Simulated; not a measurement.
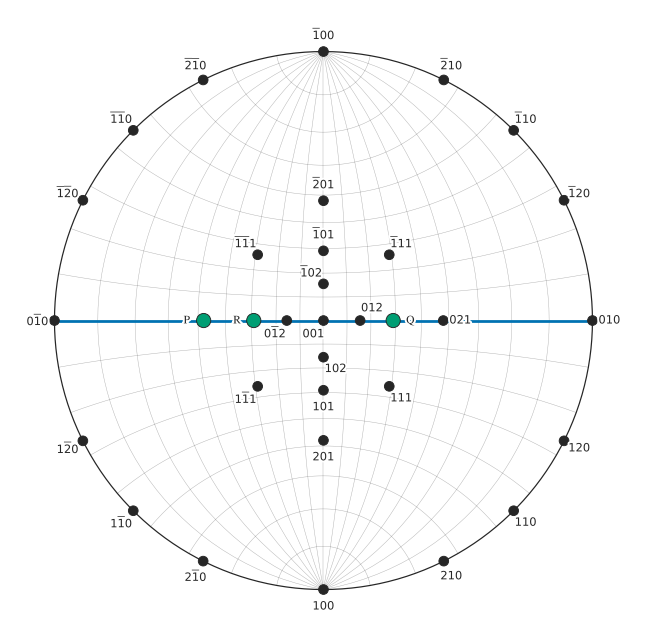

For InSb, the input geometry of an electronic-structure calculation (not necessarily at equilibrium): stereographic projection of plane normals (upper hemisphere) centred on (0 0 1). Symmetry computed with spglib at a tolerance of 0.002 Å; standard conventional cell.

a = 5.889 Å, b = 5.889 Å, c = 3.273 Å, α = 90.00°, β = 90.00°, γ = 90.00°.

Index the poles marked P, Q, R.

Answer. P is (0 −2 1), 48.0° from the centre; Q is (0 1 1), 29.1° from the centre; R is (0 −1 1), 29.1° from the centre.

Which zone does the coloured great circle trace?

Answer. The zone [1 0 0]: its poles satisfy h = 0.

What is the angle between the normals of (0 1 2) and (−1 2 0), and what are their d_hkl = 1/|g|?

Answer. 76.1°; d = 1.577 Å and 2.634 Å.

The PBE single point behind this (2 atoms in its input) needed 24 s of wall time on one thread (processor not recorded). The program was a development build.
